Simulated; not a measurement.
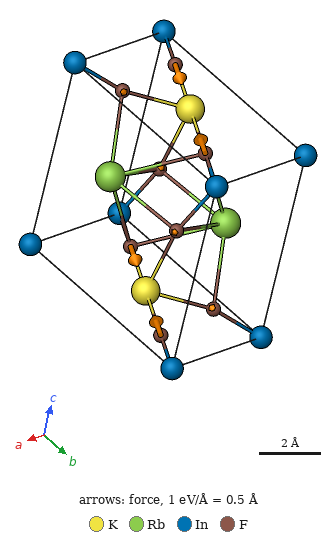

Starting geometry of crystalline KRb2InF6 (built on the measured structure type) with the computed forces as orange arrows. Style: ball-and-stick. Shown: the cell of the calculation, slightly off an axis.

Computed with DFT, PBE, plane waves, PAW. Set-up: plane-wave cutoff 420 eV; k-point mesh 6 × 6 × 6; occupations fermi dirac; smearing width 0.02 eV; no spin polarisation; cell and atoms relaxed; force threshold 0.005 eV/Å.

What follows when this structure is relaxed?

It isn't relaxed: the largest force vector, on F atoms, is 2.41 eV/Å. The final displacements have little in common with the starting forces (cosine between the two patterns 0.29). The largest moves relative to the cell, 0.26 Å, are those of F atoms. Rb and K and In stay in place. The volume changes by +5.5 %, with a = b = c 6.428 → 6.570 Å (+2.2 %), α 120.1° → 120.8°, β 120.1° → 120.8°, γ 89.9° → 88.6°. Near-neighbour distances that change, for instance: F–Rb 3.445 → 3.715 Å, F–In 1.948 → 2.114 Å, F–K 2.498 → 2.619 Å, F–Rb 3.011 → 2.927 Å. Bond angles that change, for instance: K–F–In 164.4° → 151.8°, Rb–F–Rb 98.2° → 106.9°, Rb–F–In 99.5° → 104.2°. The space group stays I4/m (No. 87). The energy falls by 45.2 meV per atom in 8 accepted moves (10 points after the start). The largest force component goes from 2.4 to 0.00032 eV/Å. Pressure: 4.96 GPa at the start and 0.02 GPa at the end. The SCF was repeated twice at an unchanged geometry on a basis and grid sized afresh for the cell, which shifted the energy by 2.9 meV per atom at most.

Time and hardware: the PBE relaxation behind this (10 atoms in its input) took 55 s of wall time on 2 threads of AMD EPYC 7R13 (Zen 3), with a peak memory of 0.79 GiB. The command was `dft run input.yaml --threads 2 --pin off --max-ram 18432MiB --backend cpu --events-out ev --progress --plain --runs-dir out`. The host was shared, and the program was a development build.
